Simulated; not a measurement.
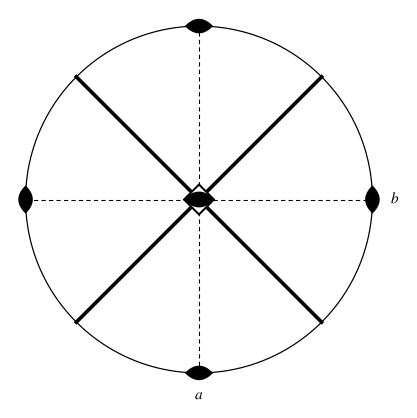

Stereographic projection: heavy lines are mirror planes (a heavy rim: a mirror in the plane of the page); lens, triangle, square and hexagon are 2-, 3-, 4- and 6-fold axes, a lens in an open square is −4, a triangle in an open hexagon −6; thin dashed diameters join the ends of axes that lie in the page; a small open circle marks inversion. The c axis points at the viewer. Computed from the symmetry operations of a computed or model structure of composition AlAgSe2.

Question: Which point group is this?

Answer: -42m (D2d), order 8, tetragonal system: one −4 axis, two twofold axes, two mirror planes.

Question: Which physical properties does it allow?

Answer: It is not centrosymmetric; not polar, but piezoelectricity is allowed; it is not chiral.

Run time: the PBE single point behind this (16 atoms in its input) took 3.6 s of wall time on 4 threads of Intel Xeon Platinum 8488C (Sapphire Rapids). The host was shared with other jobs. The program was a development build.
